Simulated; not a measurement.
# TlPd3 (I4/mmm): equation of state

Aim: energy against volume of TlPd3 in PBE, for its equilibrium volume and stiffness.

Everything below comes from runs of the program. Logs are shortened: lines on timing, memory, paths and dates and some standing lists are left out, and cuts for length are marked.

## Step 1: The structure

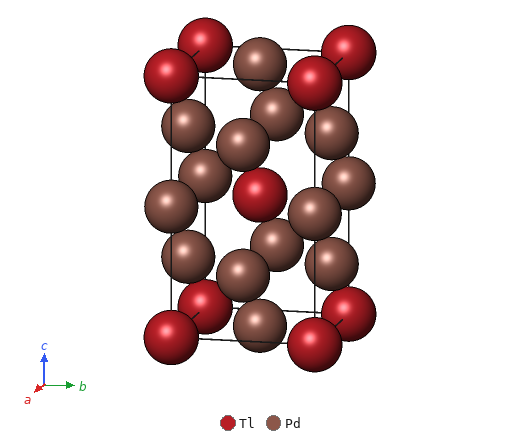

The structure, seen slightly off an axis (thallium red, palladium brown).

The cell comes from a database or a generator and needn't be the stable form of this composition.

## Step 2: Single point, PBE, 15.59 Å³/atom (volume scaled by 0.94)

input.yaml

```yaml
crystal:
  lattice:
    - [-2.0476884321, 2.0476884321, 3.7186608214]
    - [2.0476884321, -2.0476884321, 3.7186608214]
    - [2.0476884321, 2.0476884321, -3.7186608214]
  atoms:
    - { symbol: Tl, position: [0.0, 0.0, 0.0] }
    - { symbol: Pd, position: [0.25, 0.75, 0.5] }
    - { symbol: Pd, position: [0.75, 0.25, 0.5] }
    - { symbol: Pd, position: [0.5, 0.5, 0.0] }
hamiltonian:
  xc: pbe
  pseudopotentials: { kind: paw }
kpoints:
  mp_grid: { grid: [9, 9, 9] }
scf:
  occupations: { method: fermi_dirac, width: 0.05 }
output:
  forces: true
  stress: true
  eigenvalues: true
```

Potentials or basis: built-in PAW.

Started as:

```bash
> dft run input.yaml --threads 2 --pin off --max-ram 5120MiB --backend cpu --events-out ev --progress --plain --runs-dir out
```

What it wrote:

```text
Warning: RAYON_NUM_THREADS=2 ignored (pool sized by the plan → 2); use --threads N
Engine: dft, x86_64-unknown-linux-gnu
Pseudopotentials: kind: paw
Pseudopotential: Tl, paw, valence charge 13, recommended cutoff 420 eV (normal), Tl.paw
Pseudopotential: Pd, paw, valence charge 18, recommended cutoff 420 eV (normal), Pd.paw
Functional definition: PBE
  parameter kappa = 0.804
  parameter beta = 0.06672455060314922
  exchange = pbe_x(kappa = kappa, mu = beta*pi^2/3)
  correlation = pbe_c(beta = beta)
Crystal: 4 atoms, lattice volume = 62.370 Å³
Basis set: ecut = 420 eV, 1217 PW (Γ), exchange–correlation on 64×64×64 points (8 copies of the dense FFT grid, shifted against one another)
Bands: 41, of which v1, the nominal top of the filled ones, is band 34 counted from 1 (33 counted from 0)
Symmetry: 16 space group operations
Space group: I4/mmm (ITA 139), of the structure as read, at distance tolerance 4.0e-5 Å
k-points: 75 of 729
Non-local potential: Tl, projectors of the file, l = 0: 2, l = 1: 2, l = 2: 2, l = 3: 1
Non-local potential: Pd, projectors of the file, l = 0: 2, l = 1: 2, l = 2: 2, l = 3: 1
PAW form: soft (Blöchl's): semilocal exchange-correlation on the pseudo side does not see the compensation charge
PAW one-centre angular grid: Tl, 590 points (default); XC on 64 Gauss nodes
PAW one-centre angular grid: Pd, 590 points (default); XC on 64 Gauss nodes
Initial density: superposition of atomic densities (neutral atoms: chi_scale 0, normalization atom), corrected by the library's trained network
Initial wavefunctions: pseudopotential atomic-orbital guess
Functional: x = pbe(κ = 0.804, μ = 0.2195149727645171), c = pbe(β = 0.06672455060314922)
SCF iter   1: F=—  HF=-32363.259661 eV  |F-HF|=—  |Δ(HF+E_count)|=         —  Δρ=3.45e-3  dr2=1.70e-3  ethr=1.77e-3  ⟨swp⟩=5.9  Hψ=11762  notcnv=0  defer=4
preconditioner: auto → Kerker (q_TF=auto, 2.761 Å⁻¹)  [metal: Δε(μ)=0.021 eV  Ē_g=11.260 eV  σ=0.050 eV  W_gap=0.10  n_scr=22 (ndim 8)  ℏωp=30.8 eV  f_vac=0.000  D(μ)=1.42/eV (n_scr^D=10)]
SCF iter   2: F=—  HF=-32363.260714 eV  |F-HF|=—  |Δ(HF+E_count)|=   1.05e-3  Δρ=1.83e-3  dr2=4.98e-4  ethr=2.53e-6  ⟨swp⟩=2.2  Hψ=4869  notcnv=0  defer=44
SCF iter   3: F=—  HF=-32363.260870 eV  |F-HF|=—  |Δ(HF+E_count)|=   1.56e-4  Δρ=1.83e-4  dr2=1.40e-5  ethr=7.44e-7  ⟨swp⟩=2.9  Hψ=5434  notcnv=0  defer=44
SCF iter   4: F=—  HF=-32363.260864 eV  |F-HF|=—  |Δ(HF+E_count)|=   5.79e-6  Δρ=5.74e-5  dr2=1.45e-6  ethr=2.09e-8  ⟨swp⟩=2.6  Hψ=4607  notcnv=0  defer=44
iter 5 did not close the SCF: its close was put off for the readings that it lacked (scf_convergence_deferred on its scf_iter line)
SCF iter   5: F=-32363.260864 eV  HF=-32363.260864 eV  |F-HF|=1.61e-8  |Δ(HF+E_count)|=   1.92e-7  Δρ=1.22e-5  dr2=8.10e-8  ethr=2.16e-9  ⟨swp⟩=1.1  Hψ=2933  notcnv=0  defer=44
SCF iter   6: F=-32363.260864 eV  HF=-32363.260864 eV  |F-HF|=4.62e-9  |Δ(HF+E_count)|=   2.19e-9  Δρ=3.97e-6  dr2=1.07e-8  ethr=1.21e-10  ⟨swp⟩=5.6  Hψ=12178  notcnv=0
SCF 1 converged in 6 iterations: F = -32363.260864 eV  dr2 = 1.07e-8
SCF converged after 6 iterations
Free energy (F): -32363.260864 eV
Harris-Foulkes:  -32363.260864 eV  (|F-HF|=4.62e-9)
Internal energy: -32363.248510 eV  (E = F + TS)
E sigma→0 (E₀):  -32363.254687 eV
Entropy (-TS):   -0.012354 eV (-3.088 meV/atom)
Fermi energy:    19.347077 eV
--- Per-component energies (eV) ---
  E_band       = -312.621338
  E_kinetic    = 1890.236006
  E_local      = -6166.643011  (includes V_loc(G=0)·N_el)
  E_nonlocal   = 971.094738
  E_hartree    = 2523.322465
  E_xc         = -738.582279
  E_vxc        = -780.223880  (∫ρ·V_xc dr)
  E_paw        = -21423.221461  (= ΣΔE_a)
  E_vpaw       = -1273.735020  (= ΣTr[D̂ρ^β])
  E_aug_tail   = 0.000674  (compensation charges beyond the density's cutoff)
  E_ewald      = -9419.455642
  E_smearing   = -0.012354  (= −TS)
  E_closure    = 0.000000  (closes the sum)
  Σ components = -32363.260864   (vs F -32363.260864, Δ=0.00e0)
--- Forces (eV/Å), atoms counted from 1 ---
  atom   1  Tl    -0.00000000     0.00000000     0.00000000
  atom   2  Pd    -0.00000000     0.00000000     0.00000000
  atom   3  Pd     0.00000000    -0.00000000     0.00000000
  atom   4  Pd     0.00000000     0.00000000     0.00000000
  max |Σ_I F_I| component: 1.73e-18 eV/Å
--- Stress (GPa, compression-positive) ---
       14.642191      -0.000000       0.000000
       -0.000000      14.642191       0.000000
       -0.000000      -0.000000      15.241936
  P = ⅓ Tr σ = 14.8421 GPa (148.421 kbar)
--- Band table (eV; the first three rows and the last of 75) ---
  k-point 0: bands = ["-64.7047", "-64.6833", "-64.4915", "-30.5432", "-30.4951", "-30.4951", "-30.4851", "-30.4084", "-30.4084", "-30.2562", "-30.2562", "-30.1635", "7.8015", "7.8228", "7.8437", "7.8631", "7.8631", "9.6439", "14.8544", "15.0379", "15.3212", "15.3483", "15.3483", "16.1840", "16.1840", "16.5509", "17.8378", "17.8779", "18.2656", "18.4459", "18.5679", "18.5679", "19.0734", "21.8765", "23.2416", "25.3305", "25.3305", "26.6829", "26.6829", "27.6609", "28.0039"]
  k-point 1: bands = ["-64.7033", "-64.6844", "-64.4918", "-30.5413", "-30.4970", "-30.4948", "-30.4804", "-30.4183", "-30.4016", "-30.2620", "-30.2535", "-30.1636", "7.8314", "7.8450", "7.8483", "7.8683", "7.8685", "9.8822", "14.8779", "15.0049", "15.1446", "15.4870", "15.5721", "16.1368", "16.1970", "16.5465", "17.7831", "17.8706", "18.0082", "18.2311", "18.2575", "18.3239", "18.9924", "22.6603", "22.7508", "24.2563", "25.1966", "25.7229", "26.6901", "27.9830", "28.8320"]
  k-point 2: bands = ["-64.6997", "-64.6871", "-64.4926", "-30.5388", "-30.5150", "-30.4992", "-30.4460", "-30.4429", "-30.3884", "-30.2735", "-30.2471", "-30.1643", "7.8085", "7.8622", "7.8783", "7.9046", "7.9298", "10.5401", "14.2560", "15.3629", "15.3848", "15.8562", "15.8658", "15.9674", "16.3109", "16.5951", "17.1271", "17.4210", "17.8277", "17.9013", "17.9861", "18.1450", "18.8783", "22.1345", "22.4773", "23.0749", "24.7011", "25.1388", "25.5265", "28.7261", "30.4123"]
  k-point 74: bands = ["-64.7011", "-64.6840", "-64.4944", "-30.5274", "-30.5237", "-30.5061", "-30.4795", "-30.3868", "-30.3825", "-30.2531", "-30.2529", "-30.2010", "7.6837", "7.8029", "7.8055", "7.8392", "7.9109", "11.3281", "13.9076", "15.1734", "15.3067", "15.4682", "15.4994", "15.6784", "16.8986", "17.3197", "17.5021", "17.5426", "18.1207", "18.2535", "18.7050", "18.7994", "19.0208", "19.0579", "19.4574", "20.6587", "25.5477", "27.6981", "30.2120", "30.4045", "30.8175"]
```

Run time: 5.9 s. Hardware: 2 threads of Intel Xeon at 2.70GHz, shared host; peak memory 0.45 GiB.

Results:

```
Free energy            : -32363.2609 eV
Pressure               : 14.8 GPa
Band gap on the k mesh : none (metal or under the smearing width)
```

## Step 3: Single point, PBE, 15.92 Å³/atom (volume scaled by 0.96)

input.yaml, as its differences from that of step 2:

```diff
@@ -2,5 +2,5 @@
   lattice:
-    - [-2.0476884321, 2.0476884321, 3.7186608214]
-    - [2.0476884321, -2.0476884321, 3.7186608214]
-    - [2.0476884321, 2.0476884321, -3.7186608214]
+    - [-2.0621092483, 2.0621092483, 3.7448494365]
+    - [2.0621092483, -2.0621092483, 3.7448494365]
+    - [2.0621092483, 2.0621092483, -3.7448494365]
   atoms:
@@ -21 +21,5 @@
   eigenvalues: true
+  write_density: true
+  write_potential: true
+  elf: true
+  volumetric_format: npy
```

Potentials or basis: built-in PAW.

Started as:

```bash
> dft run input.yaml --threads 2 --pin off --max-ram 5120MiB --backend cpu --events-out ev --progress --plain --runs-dir out
```

It took 7.3 s on 2 threads of Intel Xeon at 2.70GHz, shared host; peak memory 0.46 GiB.

Results (log left out):

- Free energy: -32363.3659 eV
- Pressure: 10.6 GPa
- Band gap on the k mesh: none (metal or under the smearing width)

## Step 4: Single point, PBE, 16.26 Å³/atom (volume scaled by 0.98)

input.yaml, as its differences from that of step 3:

```diff
@@ -2,5 +2,5 @@
   lattice:
-    - [-2.0621092483, 2.0621092483, 3.7448494365]
-    - [2.0621092483, -2.0621092483, 3.7448494365]
-    - [2.0621092483, 2.0621092483, -3.7448494365]
+    - [-2.0763311408, 2.0763311408, 3.7706768005]
+    - [2.0763311408, -2.0763311408, 3.7706768005]
+    - [2.0763311408, 2.0763311408, -3.7706768005]
   atoms:
```

Started as:

```bash
> dft run input.yaml --threads 2 --pin off --max-ram 5120MiB --backend cpu --events-out ev --progress --plain --runs-dir out
```

Wall time 9.3 s (2 threads of Intel Xeon at 2.70GHz, shared host); peak memory 0.47 GiB.

Results (log left out):

* Free energy: -32363.4380 eV
* Pressure: 6.9 GPa
* Band gap on the k mesh: none (metal or under the smearing width)

## Step 5: Single point, PBE, 16.59 Å³/atom

input.yaml, as its differences from that of step 4:

```diff
@@ -2,5 +2,5 @@
   lattice:
-    - [-2.0763311408, 2.0763311408, 3.7706768005]
-    - [2.0763311408, -2.0763311408, 3.7706768005]
-    - [2.0763311408, 2.0763311408, -3.7706768005]
+    - [-2.0903608308, 2.0903608308, 3.7961551193]
+    - [2.0903608308, -2.0903608308, 3.7961551193]
+    - [2.0903608308, 2.0903608308, -3.7961551193]
   atoms:
@@ -21,5 +21 @@
   eigenvalues: true
-  write_density: true
-  write_potential: true
-  elf: true
-  volumetric_format: npy
```

Started as:

```bash
> dft run input.yaml --threads 2 --pin off --max-ram 5120MiB --backend cpu --events-out ev --progress --plain --runs-dir out
```

Wall time 7.5 s (2 threads of Intel Xeon at 2.70GHz, shared host); peak memory 0.48 GiB.

Results (log left out):

| Quantity | Value |
| --- | --- |
| Free energy | -32363.4812 eV |
| Pressure | 3.6 GPa |
| Band gap on the k mesh | none (metal or under the smearing width) |

## Step 6: Single point, PBE, 16.92 Å³/atom (volume scaled by 1.02)

input.yaml, as its differences from that of step 5:

```diff
@@ -2,5 +2,5 @@
   lattice:
-    - [-2.0903608308, 2.0903608308, 3.7961551193]
-    - [2.0903608308, -2.0903608308, 3.7961551193]
-    - [2.0903608308, 2.0903608308, -3.7961551193]
+    - [-2.1042046835, 2.1042046835, 3.8212959521]
+    - [2.1042046835, -2.1042046835, 3.8212959521]
+    - [2.1042046835, 2.1042046835, -3.8212959521]
   atoms:
```

Potentials or basis: built-in PAW.

Started as:

```bash
> dft run input.yaml --threads 2 --pin off --max-ram 5120MiB --backend cpu --events-out ev --progress --plain --runs-dir out
```

It took 6.3 s on 2 threads of Intel Xeon at 2.70GHz, shared host; peak memory 0.47 GiB.

It converged, with:

```yaml
Free_energy: -32363.4988 eV
Pressure: 0.7 GPa
Band_gap_on_the_k_mesh: none (metal or under the smearing width)
```

## Step 7: Single point, PBE, 17.25 Å³/atom (volume scaled by 1.04)

input.yaml, as its differences from that of step 6:

```diff
@@ -2,5 +2,5 @@
   lattice:
-    - [-2.1042046835, 2.1042046835, 3.8212959521]
-    - [2.1042046835, -2.1042046835, 3.8212959521]
-    - [2.1042046835, 2.1042046835, -3.8212959521]
+    - [-2.1178687331, 2.1178687331, 3.8461102575]
+    - [2.1178687331, -2.1178687331, 3.8461102575]
+    - [2.1178687331, 2.1178687331, -3.8461102575]
   atoms:
```

Started as:

```bash
> dft run input.yaml --threads 2 --pin off --max-ram 5120MiB --backend cpu --events-out ev --progress --plain --runs-dir out
```

It took 7.4 s on 2 threads of Intel Xeon at 2.70GHz, shared host; peak memory 0.47 GiB.

It converged, with:

- Free energy: -32363.4940 eV
- Pressure: -1.8 GPa
- Band gap on the k mesh: none (metal or under the smearing width)

## Step 8: Single point, PBE, 17.58 Å³/atom (volume scaled by 1.06)

input.yaml, as its differences from that of step 7:

```diff
@@ -2,5 +2,5 @@
   lattice:
-    - [-2.1178687331, 2.1178687331, 3.8461102575]
-    - [2.1178687331, -2.1178687331, 3.8461102575]
-    - [2.1178687331, 2.1178687331, -3.8461102575]
+    - [-2.1313587066, 2.1313587066, 3.8706084355]
+    - [2.1313587066, -2.1313587066, 3.8706084355]
+    - [2.1313587066, 2.1313587066, -3.8706084355]
   atoms:
```

Started as:

```bash
> dft run input.yaml --threads 2 --pin off --max-ram 5120MiB --backend cpu --events-out ev --progress --plain --runs-dir out
```

Run time: 6.2 s. Hardware: 2 threads of Intel Xeon at 2.70GHz, shared host; peak memory 0.48 GiB.

It converged, with:

- Free energy: -32363.4696 eV
- Pressure: -4.0 GPa
- Band gap on the k mesh: none (metal or under the smearing width)

## Step 9: Equation of state, PBE

Potentials or basis: built-in PAW.

No new run: the results of the series are fitted here.

What came out:

| Item | Value |
| --- | --- |
| Equilibrium volume | 17.01 Å³/atom |
| Bulk modulus at fixed shape and positions | 134 GPa |
| Pressure derivative of the bulk modulus | 5.6 |

Energy against volume, from the lowest point:
| volume (Å³/atom) | energy (meV/atom) |
| --- | --- |
| 15.592 | 59.49 |
| 15.924 | 33.23 |
| 16.256 | 15.20 |
| 16.588 | 4.41 |
| 16.919 | 0.00 |
| 17.251 | 1.19 |
| 17.583 | 7.31 |

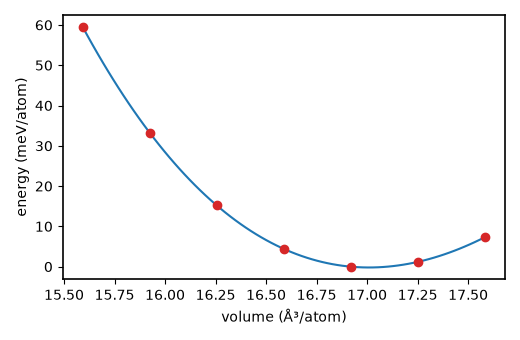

Energy against volume with the fitted curve.

Caveat: the cell was scaled at fixed shape and fractional positions, which overstates the stiffness of a crystal with free parameters, most of all of layers and chains. Spin-orbit coupling is left out, which matters for the levels of Tl.
